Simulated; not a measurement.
**Geometry relaxation of AlP**

System: AlP (F-43m, 2 atoms in the cell).
Method: DFT PBE, scalar-relativistic, plane waves, PAW, no spin polarisation.

The structure derives from an entry of the Crystallography Open Database. It belongs to a series of runs on one base structure; here: relaxed at 1 GPa. Figures and captions count atoms from 1; the log counts them from 0 in places.

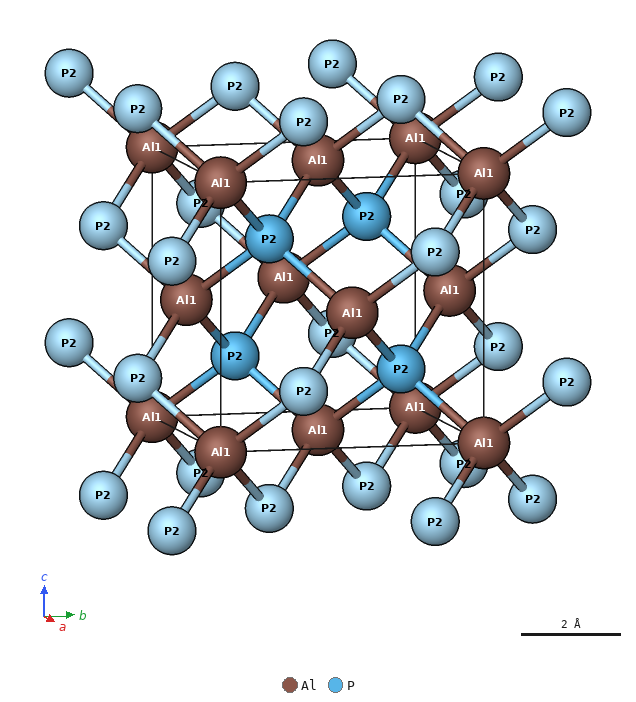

*The starting structure (ball-and-stick view of the cell 4 times as large as that of the calculation, set on its symmetry axes, seen slightly off an axis; neighbours outside the cell are drawn fainter; atoms are numbered from 1 in the order of the input).*

Near neighbours in the crystal (not all of them lie inside the picture): Al has 4 P at 2.38 Å; P has 4 Al at 2.38 Å.

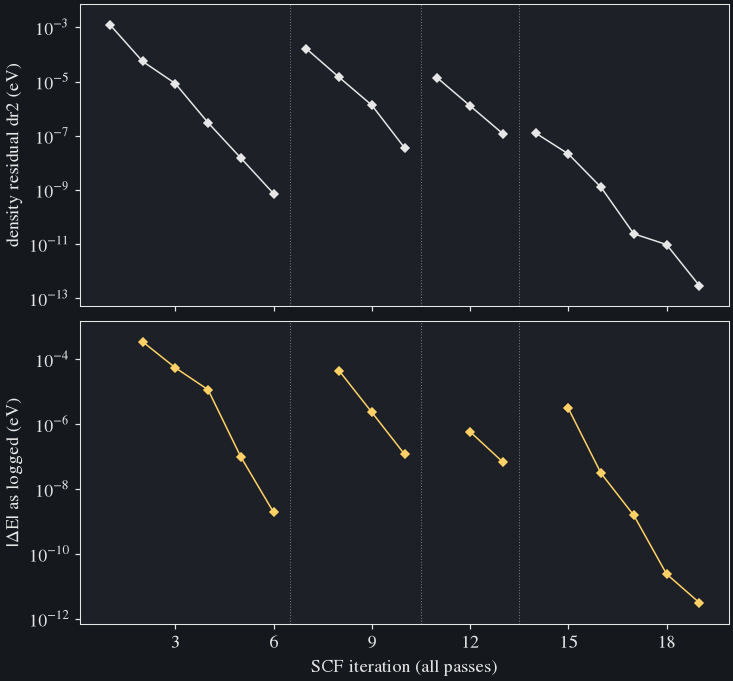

*Convergence of the self-consistent field: density residual dr2 and size of the energy change against the SCF iteration. The dotted lines part the SCF passes of the relaxation: geometry steps, rejected trials and re-solves on a re-selected basis.*

The passes take 6, 4, 3 and 6 iterations.

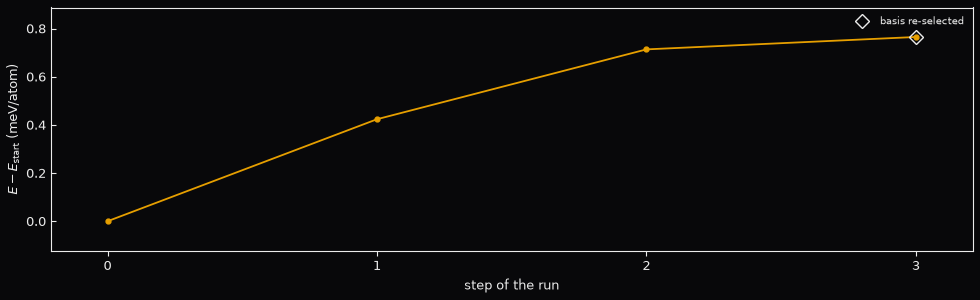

*Progress of the relaxation, step by step (the first geometry is step 0 here and step 1 in the log).*

No atom moves by more than 0.005 Å relative to the cell. After 2 geometry steps the energy has risen by 0.7 meV per atom. With the target pressure of 1 GPa, the enthalpy E + pV changes by −0.8 meV per atom. All forces vanish by symmetry, so only the cell relaxes. Pressure: 0.00 GPa at the start and 1.00 GPa at the end. A last SCF at the same geometry on a re-selected plane-wave basis shifts the energy by +0.1 meV per atom.

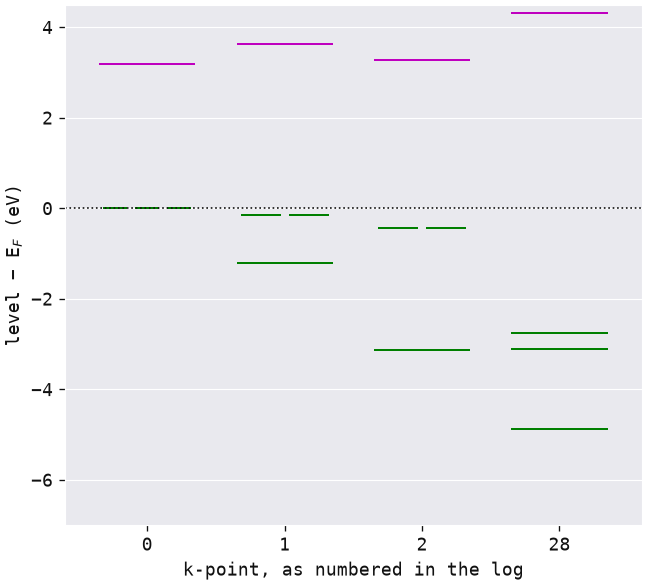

*Kohn–Sham levels near the Fermi level (dotted) at the few k-points that the log prints; levels within 0.02 eV of each other stand side by side.*

Among these points the highest filled and lowest empty levels are 3.19 eV apart; the gap on the full mesh, 1.61 eV, has an edge at a point that isn't printed.

The input and output of the run follow.

## The input
```yaml
crystal:
  lattice:
    - [0.0, 2.7538855084, 2.7538855084]
    - [2.7538855084, 0.0, 2.7538855084]
    - [2.7538855084, 2.7538855084, 0.0]
  atoms:
    - { symbol: Al, position: [0.0, 0.0, 0.0] }
    - { symbol: P, position: [0.75, 0.75, 0.75] }
basis:
  ecutwfc: 420
kpoints:
  mp_grid: { grid: [8, 8, 8] }
hamiltonian:
  xc: pbe
scf:
  occupations: { method: fixed }
output:
  forces: true
  stress: true
  eigenvalues: true
relax:
  adjacent_minimum: "off"
  f_tol: 0.001
  max_steps: 60
  cell: { stress_tol: 0.02, p_target: 1.0 }
```

Command:
```bash
dft run input.yaml --threads 1 --pin off --max-ram 3072MiB --backend cpu --events-out ev --progress --plain --runs-dir out
```

## Log
```
Engine: dft, x86_64-unknown-linux-gnu
Pseudopotentials: kind: paw
Pseudopotential: Al, paw, valence charge 3, recommended cutoff 420 eV (normal), Al.paw
Pseudopotential: P, paw, valence charge 5, recommended cutoff 420 eV (normal), P.paw
Functional definition: PBE
  parameter kappa = 0.804
  parameter beta = 0.06672455060314922
  exchange = pbe_x(kappa = kappa, mu = beta*pi^2/3)
  correlation = pbe_c(beta = beta)
Crystal: 2 atoms, lattice volume = 41.770 Å³
Basis set: ecut = 420 eV, 869 PW (Γ), exchange–correlation on 54×54×54 points (8 copies of the dense FFT grid, shifted against one another)
Bands: 8, of which v1, the nominal top of the filled ones, is band 4 counted from 1 (3 counted from 0)
Symmetry: 24 space group operations
Space group: F-43m (ITA 216), of the structure as read, at distance tolerance 3.5e-5 Å
k-points: 29 of 512 (time reversal used)
Non-local potential: Al, projectors of the file, l = 0: 2, l = 1: 2, l = 2: 1
Non-local potential: P, projectors of the file, l = 0: 2, l = 1: 2, l = 2: 2
PAW form: soft (Blöchl's): semilocal exchange-correlation on the pseudo side does not see the compensation charge
PAW one-centre angular grid: Al, 110 points (default); XC on 64 Gauss nodes
PAW one-centre angular grid: P, 110 points (default); XC on 64 Gauss nodes
Initial density: superposition of atomic densities (neutral atoms: chi_scale 0, normalization atom), corrected by the library's trained network
Initial wavefunctions: pseudopotential atomic-orbital guess
Functional: x = pbe(κ = 0.804, μ = 0.2195149727645171), c = pbe(β = 0.06672455060314922)
SCF iter   1: F=—  HF=-1294.443588 eV  |F-HF|=—  |Δ(HF+E_count)|=         —  Δρ=1.33e-3  dr2=1.27e-3  ethr=1.77e-3  ⟨swp⟩=5.5  Hψ=1702  notcnv=0  defer=51
preconditioner: auto → none  [insulator: Δε(μ)=1.615 eV  Ē_g=9.844 eV  n_scr=8 (ndim 8)  ℏωp=16.3 eV  f_vac=0.000  ε∞_Penn≈3.7]
SCF iter   2: F=—  HF=-1294.443234 eV  |F-HF|=—  |Δ(HF+E_count)|=   3.54e-4  Δρ=4.00e-4  dr2=5.59e-5  ethr=1.59e-5  ⟨swp⟩=2.7  Hψ=630  notcnv=0  defer=54
SCF iter   3: F=—  HF=-1294.443290 eV  |F-HF|=—  |Δ(HF+E_count)|=   5.56e-5  Δρ=1.72e-4  dr2=8.51e-6  ethr=6.99e-7  ⟨swp⟩=2.1  Hψ=330  notcnv=0  defer=52
SCF iter   4: F=—  HF=-1294.443302 eV  |F-HF|=—  |Δ(HF+E_count)|=   1.17e-5  Δρ=2.08e-5  dr2=3.05e-7  ethr=1.06e-7  ⟨swp⟩=2.7  Hψ=356  notcnv=0  defer=53
iter 5 did not close the SCF: its close was put off for the readings that it lacked (scf_convergence_deferred on its scf_iter line)
SCF iter   5: F=-1294.443302 eV  HF=-1294.443302 eV  |F-HF|=8.03e-9  |Δ(HF+E_count)|=   9.95e-8  Δρ=5.07e-6  dr2=1.52e-8  ethr=3.81e-9  ⟨swp⟩=2.1  Hψ=348  notcnv=0  defer=52
SCF iter   6: F=-1294.443302 eV  HF=-1294.443302 eV  |F-HF|=5.51e-10  |Δ(HF+E_count)|=   1.95e-9  Δρ=1.09e-6  dr2=7.40e-10  ethr=1.89e-10  ⟨swp⟩=7.3  Hψ=1868  notcnv=0
SCF 1 converged in 6 iterations: F = -1294.443302 eV  dr2 = 7.40e-10
  greatest PAW one-centre occupation: 0.780 electrons in one spin orbital (limit 2), on the P atom at site 1 (counted from 0), in its partial waves of l = 0
relax step   1: F+E_penalty+E_count = -1294.44330166 eV  Δ(F+E_penalty+E_count) = +0.000e0 eV  max|allowed force component| = 2.035e-16 eV/Å  Δτ_max = 0.0000 Å  P = +0.000 GPa  Ω = 41.770 Å³  (6 SCF iters, dr2 threshold 1.00e-7 eV, accepted)
Crystal: 2 atoms, lattice volume = 41.389 Å³
Initial density: handed on by an earlier stage of this run
Initial wavefunctions: those handed on with the density
iter 1 solved again at ethr=2.03e-6 eV; its pass at ethr=3.10e-3 eV (dr2=1.62e-4 eV) is discarded
SCF iter   1: F=—  HF=-1294.442503 eV  |F-HF|=—  |Δ(HF+E_count)|=         —  Δρ=4.89e-4  dr2=1.64e-4  ethr=2.03e-6  ⟨swp⟩=2.3  Hψ=1796  notcnv=0  defer=52
preconditioner: auto → none  [insulator: Δε(μ)=1.620 eV  Ē_g=9.899 eV  n_scr=8 (ndim 8)  ℏωp=16.3 eV  f_vac=0.000  ε∞_Penn≈3.7]
SCF iter   2: F=—  HF=-1294.442458 eV  |F-HF|=—  |Δ(HF+E_count)|=   4.52e-5  Δρ=1.78e-4  dr2=1.45e-5  ethr=2.03e-6  ⟨swp⟩=2.1  Hψ=348  notcnv=0  defer=52
SCF iter   3: F=—  HF=-1294.442455 eV  |F-HF|=—  |Δ(HF+E_count)|=   2.36e-6  Δρ=4.96e-5  dr2=1.35e-6  ethr=1.81e-7  ⟨swp⟩=2.0  Hψ=322  notcnv=0  defer=52
SCF iter   4: F=-1294.442455 eV  HF=-1294.442455 eV  |F-HF|=3.02e-8  |Δ(HF+E_count)|=   1.20e-7  Δρ=1.10e-5  dr2=3.60e-8  ethr=2.50e-9  ⟨swp⟩=9.2  Hψ=1743  notcnv=0
SCF 2 converged in 4 iterations: F = -1294.442455 eV  dr2 = 3.60e-8
relax step   2: F+E_penalty+E_count = -1294.44245542 eV  Δ(F+E_penalty+E_count) = +8.462e-4 eV  max|allowed force component| = 5.089e-17 eV/Å  Δτ_max = 0.0000 Å  P = +0.777 GPa  Ω = 41.389 Å³  energy of the carried Pulay correction = +7.116e-5 eV  (4 SCF iters, dr2 threshold 2.00e-7 eV, accepted)
Crystal: 2 atoms, lattice volume = 41.281 Å³
iter 1 solved again at ethr=1.69e-7 eV; its pass at ethr=3.10e-3 eV (dr2=1.35e-5 eV) is discarded
SCF iter   1: F=—  HF=-1294.441875 eV  |F-HF|=—  |Δ(HF+E_count)|=         —  Δρ=1.41e-4  dr2=1.37e-5  ethr=1.69e-7  ⟨swp⟩=2.3  Hψ=1747  notcnv=0  defer=13
preconditioner: auto → none  [insulator: Δε(μ)=1.611 eV  Ē_g=9.910 eV  n_scr=8 (ndim 8)  ℏωp=16.3 eV  f_vac=0.000  ε∞_Penn≈3.7]
SCF iter   2: F=—  HF=-1294.441875 eV  |F-HF|=—  |Δ(HF+E_count)|=   5.94e-7  Δρ=5.32e-5  dr2=1.28e-6  ethr=1.69e-7  ⟨swp⟩=2.1  Hψ=349  notcnv=0  defer=13
SCF iter   3: F=-1294.441875 eV  HF=-1294.441875 eV  |F-HF|=9.39e-9  |Δ(HF+E_count)|=   6.89e-8  Δρ=1.49e-5  dr2=1.20e-7  ethr=1.55e-9  ⟨swp⟩=7.8  Hψ=1628  notcnv=0
SCF 3 converged in 3 iterations: F = -1294.441875 eV  dr2 = 1.20e-7
relax step   3: F+E_penalty+E_count = -1294.44187456 eV  Δ(F+E_penalty+E_count) = +5.809e-4 eV  max|allowed force component| = 2.891e-17 eV/Å  Δτ_max = 0.0000 Å  P = +1.003 GPa  Ω = 41.281 Å³  energy of the carried Pulay correction = +9.147e-5 eV  (3 SCF iters, dr2 threshold 1.24e-7 eV, accepted)
Initial wavefunctions: pseudopotential atomic-orbital guess (no wavefunctions were taken with the density)
iter 1 solved again at ethr=1.48e-7 eV; its pass at ethr=3.10e-3 eV (dr2=1.19e-5 eV) is discarded
SCF iter   1: F=—  HF=-1294.441769 eV  |F-HF|=—  |Δ(HF+E_count)|=         —  Δρ=1.75e-5  dr2=1.27e-7  ethr=1.48e-7  ⟨swp⟩=3.2  Hψ=2432  notcnv=0  defer=56
preconditioner: auto → none  [insulator: Δε(μ)=1.610 eV  Ē_g=9.909 eV  n_scr=8 (ndim 8)  ℏωp=16.3 eV  f_vac=0.000  ε∞_Penn≈3.7]
SCF iter   2: F=—  HF=-1294.441772 eV  |F-HF|=—  |Δ(HF+E_count)|=   3.12e-6  Δρ=8.61e-6  dr2=2.15e-8  ethr=1.59e-9  ⟨swp⟩=2.5  Hψ=361  notcnv=0  defer=51
SCF iter   3: F=—  HF=-1294.441772 eV  |F-HF|=—  |Δ(HF+E_count)|=   3.09e-8  Δρ=1.68e-6  dr2=1.26e-9  ethr=2.69e-10  ⟨swp⟩=2.6  Hψ=357  notcnv=0  defer=51
SCF iter   4: F=—  HF=-1294.441772 eV  |F-HF|=—  |Δ(HF+E_count)|=   1.57e-9  Δρ=2.47e-7  dr2=2.42e-11  ethr=1.58e-11  ⟨swp⟩=2.0  Hψ=341  notcnv=0  defer=51
SCF iter   5: F=—  HF=-1294.441772 eV  |F-HF|=—  |Δ(HF+E_count)|=  2.43e-11  Δρ=1.25e-7  dr2=9.73e-12  ethr=1.00e-12  ⟨swp⟩=11.3  Hψ=1863  notcnv=0
SCF iter   6: F=-1294.441772 eV  HF=-1294.441772 eV  |F-HF|=2.27e-13  |Δ(HF+E_count)|=  3.18e-12  Δρ=2.33e-8  dr2=2.99e-13  ethr=1.00e-12  ⟨swp⟩=4.6  Hψ=972  notcnv=0
SCF 4 converged in 6 iterations: F = -1294.441772 eV  dr2 = 2.99e-13
relax step   4: F+E_penalty+E_count = -1294.44177194 eV  Δ(F+E_penalty+E_count) = +1.026e-4 eV  max|allowed force component| = 4.742e-17 eV/Å  Δτ_max = 0.0000 Å  P = +1.000 GPa  Ω = 41.281 Å³  stress off target by 2.63e-4 GPa  SCF on the basis re-selected at this cell (its energy is not comparable with the rows above)  (6 SCF iters)
basis re-selected at this cell: Δ(F+E_penalty+E_count) = +1.026e-4 eV, ΔP = -0.004 GPa vs the last step (what re-selecting the basis moved, of the pressure what is left beyond the Pulay correction that the steps carried, after the strain that the cell walked since its last selection, with what the two solves' SCF thresholds leave and, on support functions, any second-order correction that the steps lacked; it is no measure of the basis error at this ecutwfc). This SCF's stress stands 2.63e-4 GPa from its target on what of the cell is left free (relax.cell.stress_tol is 2.00e-2 GPa) and its largest allowed force component is 4.74e-17 eV/Å (relax.f_tol is 1.00e-3 eV/Å): within both
SCF converged after 6 iterations
Free energy (F): -1294.441772 eV
Harris-Foulkes:  -1294.441772 eV  (|F-HF|=2.27e-13)
Internal energy: -1294.441772 eV  (E = F + TS)
E sigma→0 (E₀):  -1294.441772 eV
Fermi energy:    4.907599 eV
--- Per-component energies (eV) ---
  E_band       = 4.014595
  E_kinetic    = 93.483601
  E_local      = -83.267074  (includes V_loc(G=0)·N_el)
  E_nonlocal   = 44.535624
  E_hartree    = 25.247115
  E_xc         = -101.411353
  E_vxc        = -89.894518  (∫ρ·V_xc dr)
  E_paw        = -1036.879035  (= ΣΔE_a)
  E_vpaw       = -11.337267  (= ΣTr[D̂ρ^β])
  E_aug_tail   = 0.000001  (compensation charges beyond the density's cutoff)
  E_ewald      = -236.150649
  E_smearing   = -0.000000  (= −TS)
  E_closure    = 0.000000  (closes the sum)
  Σ components = -1294.441772   (vs F -1294.441772, Δ=0.00e0)
--- Forces (eV/Å), atoms counted from 1 ---
  atom   1  Al    -0.00000000     0.00000000     0.00000000
  atom   2  P      0.00000000    -0.00000000    -0.00000000
  max |Σ_I F_I| component: 2.78e-17 eV/Å
--- Stress (GPa, compression-positive) ---
        0.999737      -0.000000      -0.000000
       -0.000000       0.999737       0.000000
       -0.000000       0.000000       0.999737
  P = ⅓ Tr σ = 0.9997 GPa (9.997 kbar)
--- Band table (eV; the first three rows and the last of 29) ---
  k-point 0: bands = ["-6.5105", "4.9076", "4.9076", "4.9076", "8.0928", "9.4507", "9.4507", "9.4507"]
  k-point 1: bands = ["-6.3410", "3.6909", "4.7620", "4.7620", "8.5392", "9.7295", "9.7295", "9.9421"]
  k-point 2: bands = ["-5.8649", "1.7633", "4.4719", "4.4719", "8.1810", "10.0350", "10.0350", "11.7507"]
  k-point 28: bands = ["-4.1729", "0.0303", "1.7939", "2.1468", "9.2256", "10.7761", "11.0359", "11.2389"]
--- Relaxed structure (3 steps of the walk, 3 accepted, 1 SCFs on fresh bases) ---
  F+E_penalty+E_count = -1294.44177194 eV   max|allowed force component| = 4.742e-17 eV/Å   (the final SCF, on the basis selected at the relaxed cell)
  cell:  # Å, volume = 41.2806 Å³
    - [-2.343871135131972e-33, 2.7430805539630088, 2.7430805539630088]
    - [2.7430805539630088, 6.114446439474711e-34, 2.7430805539630088]
    - [2.7430805539630088, 2.7430805539630088, 5.197279473553502e-33]
  atoms:
    - { symbol: Al, position: [6.760383733803041e-34, -1.1306159003084395e-33, -8.625317177610777e-34] }
    - { symbol: P, position: [0.75, 0.75, 0.75] }
```

## Trajectory as extended XYZ (Å, eV, eV/Å), 4 frames, from step=1 to step=4
```
2
Lattice="0.0000 2.7539 2.7539 2.7539 0.0000 2.7539 2.7539 2.7539 0.0000" Properties=species:S:1:pos:R:3:forces:R:3 step=1 energy=-1294.44330 pressure_GPa=0.00
Al    0.0000    0.0000    0.0000    0.0000   0.0000   0.0000
P     4.1308    4.1308    4.1308    0.0000   0.0000   0.0000
2
Lattice="0.0000 2.7455 2.7455 2.7455 0.0000 2.7455 2.7455 2.7455 0.0000" Properties=species:S:1:pos:R:3:forces:R:3 step=2 energy=-1294.44246 pressure_GPa=0.78
Al    0.0000    0.0000    0.0000    0.0000   0.0000   0.0000
P     4.1182    4.1182    4.1182    0.0000   0.0000   0.0000
2
Lattice="0.0000 2.7431 2.7431 2.7431 0.0000 2.7431 2.7431 2.7431 0.0000" Properties=species:S:1:pos:R:3:forces:R:3 step=3 energy=-1294.44187 pressure_GPa=1.00
Al    0.0000    0.0000    0.0000    0.0000   0.0000   0.0000
P     4.1146    4.1146    4.1146    0.0000   0.0000   0.0000
2
Lattice="0.0000 2.7431 2.7431 2.7431 0.0000 2.7431 2.7431 2.7431 0.0000" Properties=species:S:1:pos:R:3:forces:R:3 step=4 energy=-1294.44177 pressure_GPa=1.00
Al    0.0000    0.0000    0.0000    0.0000   0.0000   0.0000
P     4.1146    4.1146    4.1146    0.0000   0.0000   0.0000
```

## Results in brief

```tsv
quantity	value
outcome	converged
space group (tolerance 0.01 Å)	F-43m (216)
electrons treated	8
free energy	−1294.4418 eV
Fermi energy	4.908 eV
gap on the k-point mesh	1.61 eV
pressure	1.00 GPa
final volume	41.28 Å³
largest force (length of the vector) at the end	under 0.001 eV/Å
final cell	a = 3.879 Å, b = 3.879 Å, c = 3.879 Å, α = 60.00°, β = 60.00°, γ = 60.00°
hardware	1 thread of Intel Xeon @ 2.90GHz (Ice Lake), 64 GiB of memory available, shared host
wall time	4.9 s
peak memory	0.35 GiB
```
